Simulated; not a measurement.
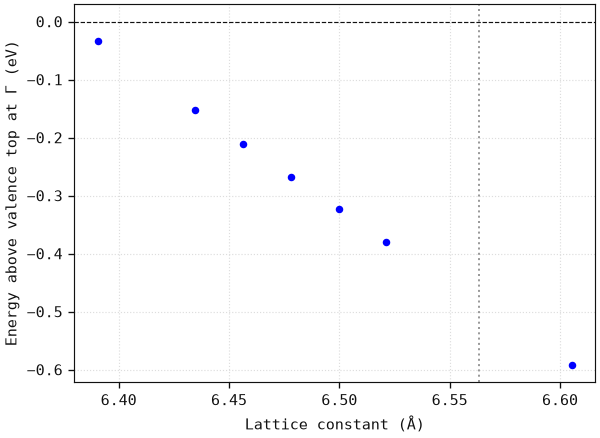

Lowest conduction level at Γ, counted from the valence-band top at Γ. A negative value at Γ means that the s-like level, then filled, lies under the p-like triplet: the bands are inverted and there is no gap. One run is left out (dotted line).

System: zincblende InSb, space group F-43m (No. 216), 2 atoms in the primitive cell. The cell is scaled uniformly. Method: PBEsol, built-in PAW set, no spin polarisation, no spin-orbit coupling, 9×9×9 k mesh, 420 eV cutoff, Fermi-Dirac smearing of 0.05 eV.

| cell | Γ (eV) | pressure (GPa) |
| --- | --- | --- |
| a = 6.391 Å | −0.03 | 3.0 |
| a = 6.435 Å | −0.15 | 1.8 |
| a = 6.457 Å | −0.21 | 1.3 |
| a = 6.478 Å | −0.27 | 0.8 |
| a = 6.500 Å | −0.32 | 0.4 |
| a = 6.521 Å | −0.38 | 0.0 |
| a = 6.605 Å | −0.59 | −1.5 |

Question: Fill in the row for a = 6.563 Å.

Answer: A fit through the other points against the logarithm of the volume gives −0.49 eV at Γ (a straight line). The run itself gives −0.49 eV, within 0.01 eV of the estimate.

Question: What is the deformation potential dE/d ln V?

Answer: A straight line against ln V has a slope of −5.6 eV at Γ.

The PAW data sets were made with another functional. Spin-orbit coupling is left out, which matters for Sb and In. Measured InSb has a positive gap at its own volume; this functional understates it.

Cost: 8 timed runs behind this (inputs of 2 atoms) needed 4.6 to 24 s of wall time each (median 7.1 s), on one thread of Arm Neoverse V1 or Intel Xeon Platinum 8488C (Sapphire Rapids). Launch command: `dft run input.yaml --threads 1 --pin off --max-ram 3072MiB --backend cpu --events-out ev --progress --plain --runs-dir out`. The hosts were shared, so the times are rough. The program was a development build.
